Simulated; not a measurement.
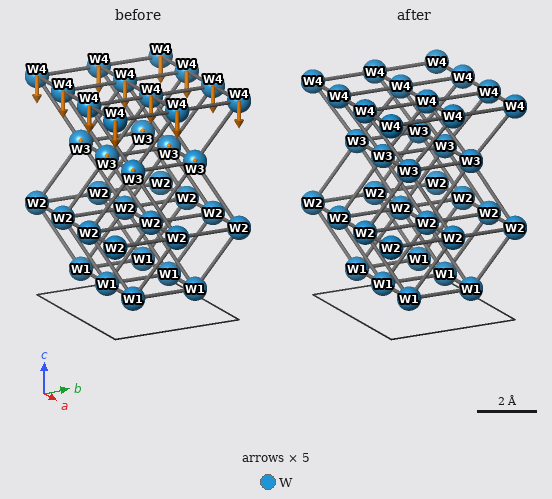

The structure of a slab of composition W before (left) and after (right) a constrained relaxation, at one scale. The orange arrows give the displacements, 5 times their true length.

The picture is a ball-and-stick view of the 3 × 2 repeat of the cell, outlined in the plane, without the vacuum, seen slightly off an axis.

2 atoms are held fixed.

All numbers below come from an electronic-structure code, DFT PBEsol, scalar-relativistic, plane waves, PAW; settings changed.

The input:
```yaml
crystal:
  lattice:
    - [2.7317561333, 0.0, 0.0]
    - [-0.9105853778, 2.5755243819, 0.0]
    - [0.0, 0.0, 23.6914086283]
  atoms:
    - { symbol: W, position: [0.5, 0.5, 0.3587798486] }
    - { symbol: W, position: [0.0, 0.0, 0.4529266162] }
    - { symbol: W, position: [0.5, 0.5, 0.5470733838] }
    - { symbol: W, position: [0.0, 0.0, 0.6412201514] }
basis:
  ecutwfc: 420
kpoints:
  mp_grid: { grid: [11, 11, 1] }
hamiltonian:
  xc: pbesol
scf:
  occupations: { method: gaussian, width: 0.1 }
  mixing: { algorithm: anderson, beta: 0.001, ndim: 1 }
  max_iter: 50
output:
  forces: true
  eigenvalues: true
relax:
  adjacent_minimum: "off"
  f_tol: 0.03
  max_steps: 70
  constraints: [{ sites: [0, 1] }]
efield:
  axis: 3
  dipole_correction: true
  ramp_width: 0.04
```

Run as
```bash
dft run input.yaml --threads 1 --pin off --max-ram 2560MiB --backend cpu --events-out ev --progress --plain --runs-dir out
```

> Describe what moved and what it gained.

The run was cut off at its time limit before the relaxation converged, so the last structure is only a point on the way. The input was poor on purpose: mixing far too weak. The atom that moves furthest is W4 (0.19 Å along the normal (−c)). The lattice vectors keep their values. Some distances before and after: W3–W4 2.732 → 2.553 Å, W3–W4 (another image) 3.154 → 3.001 Å, W2–W3 2.732 → 2.755 Å, W2–W3 (another image) 3.154 → 3.174 Å. Bond angles that change, for instance: W3–W4–W3 70.5° → 76.3°. After 0 accepted moves (1 points after the start) the energy has risen by 86.3 meV per cell of the calculation. Largest force component: 0.73 eV/Å at the start, 1.8 eV/Å at the end. The line search rejected the trial step at point 1 of the run, counted from 0. Cost: 6.7 min on 1 thread of Arm Neoverse V1, with other jobs on the host, peak memory 0.66 GiB.
